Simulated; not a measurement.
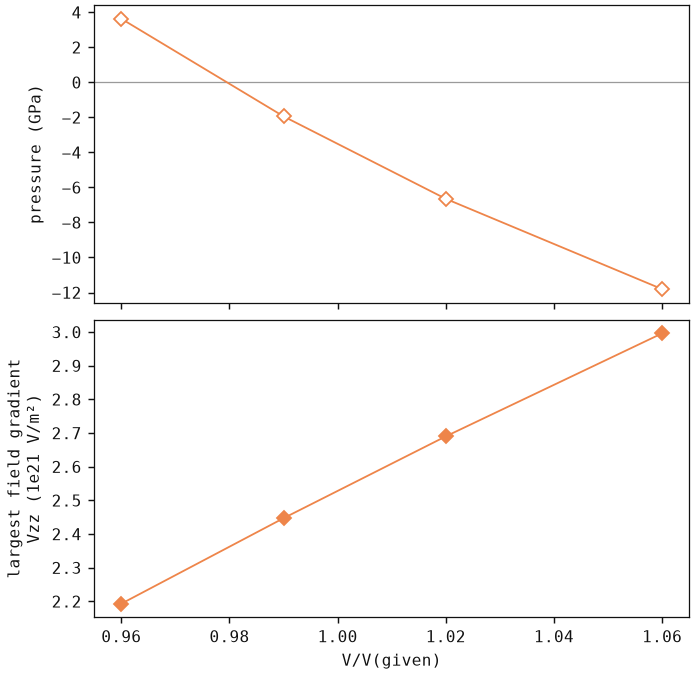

The picture above shows the pressure and largest field gradient Vzz against V/V(given) for BaTiO₃, space group P4mm (No. 99).

Cell as given: a = 4.000 Å, b = 4.000 Å, c = 4.018 Å, α = 90.00°, β = 90.00°, γ = 90.00°; 5 atoms.

Method: periodic Kohn-Sham DFT of a crystal at fixed atoms, scaled to the stated factor times the given cell; pressure positive in compression. Level: PBEsol.

- method: all-electron PAW
- relativity: scalar
- k mesh: 7×7×7
- occupations: Fermi–Dirac
- smearing width: 0.08 eV
- nucleus: Gaussian

V(given) is 12.86 Å³/atom.

Give the values behind the plot as a table.

```tsv
V/V(given)	pressure (GPa)	largest field gradient Vzz (1e21 V/m²)
0.96	3.6	2.193
0.99	-1.9	2.447
1.02	-6.7	2.690
1.06	-11.8	2.996
```

Note: field gradient without spin-orbit coupling on heavy atoms; no spin-orbit coupling on heavy atoms; the atomic fractions, and in a volume scan the shape, are frozen while scaling, which makes layered, chain and framework solids too stiff.

Timing: 4 timed runs behind this (inputs of 5 atoms) needed 17 to 21 s of wall time each, on 2 threads of Intel Xeon 6975P-C (Granite Rapids). Launch command: `dft run input.yaml --threads 2 --pin off --max-ram 8192MiB --backend cpu --events-out ev --progress --plain --runs-dir out`. The hosts were shared, and the program was a development build.
